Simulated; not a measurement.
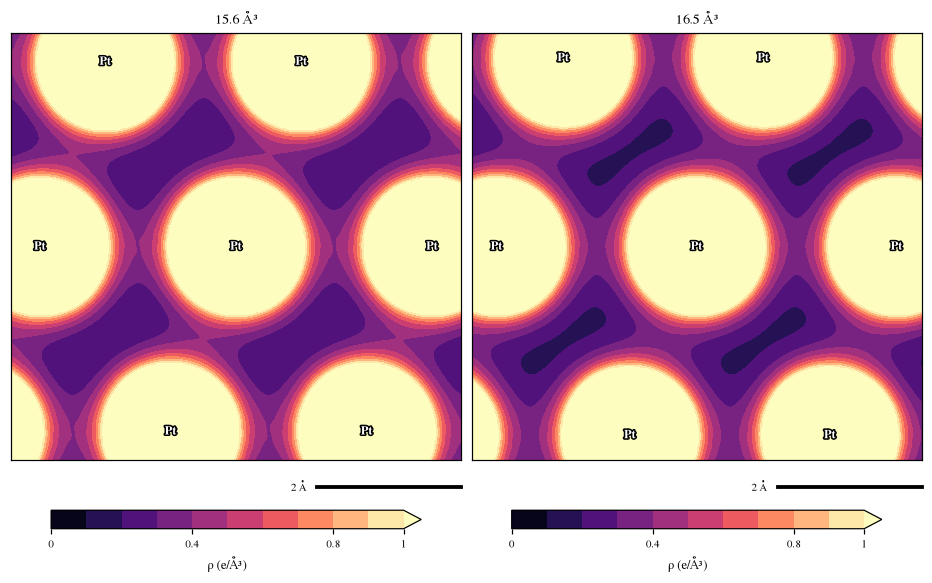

Pt. The valence electron density of cells scaled evenly to different volumes (given per atom above each panel), on the (011̄) plane of each (indices in the axes of the cell below), at one length scale and on one colour scale.

A structure from a database of computed crystals, not necessarily the ambient phase.

Computed with Kohn-Sham DFT of a periodic cell, PBE0, built-in PAW.

In a PAW calculation such maps are meaningful between the atoms, not at the nuclei.

The largest cell:

```
Pt
1.0
    -1.60507    1.60507    1.60507
     1.60507   -1.60507    1.60507
     1.60507    1.60507   -1.60507
Pt
1
Direct
  0.00000 0.00000 0.00000
```

| volume (Å³/atom) | Pt–Pt contact in the plane (Å) | ρ at its midpoint (e/Å³) | pressure (GPa) | 
| --- | --- | --- | --- |
| 15.59 | 2.726 | 0.396 | −4.1 | 
| 15.90 | 2.744 | ? | ? | 
| 16.54 | 2.780 | 0.357 | −16.4 | 

> What values belong in the row with question marks?

Over the known rows ln ρ falls by 1.92 per Å of Pt–Pt distance (the line through the two), which gives 0.383 e/Å³ at 2.744 Å; the calculation gives 0.383 e/Å³. For the pressure, a straight line in volume between the neighbouring rows gives −8.1 GPa; the calculation gives −8.8, lower because pressure rises ever faster on compression.

Cost: 3 timed runs behind this (PBE0 single point) needed 13 to 18 s of wall time each, on 2 threads of Intel Xeon at 2.5 GHz (Skylake/Cascade Lake). Launch command: `dft run input.yaml --threads 2 --pin off --max-ram 5632MiB --backend cpu --events-out ev --progress --plain --runs-dir out`. The hosts were shared, and the program was a development build.
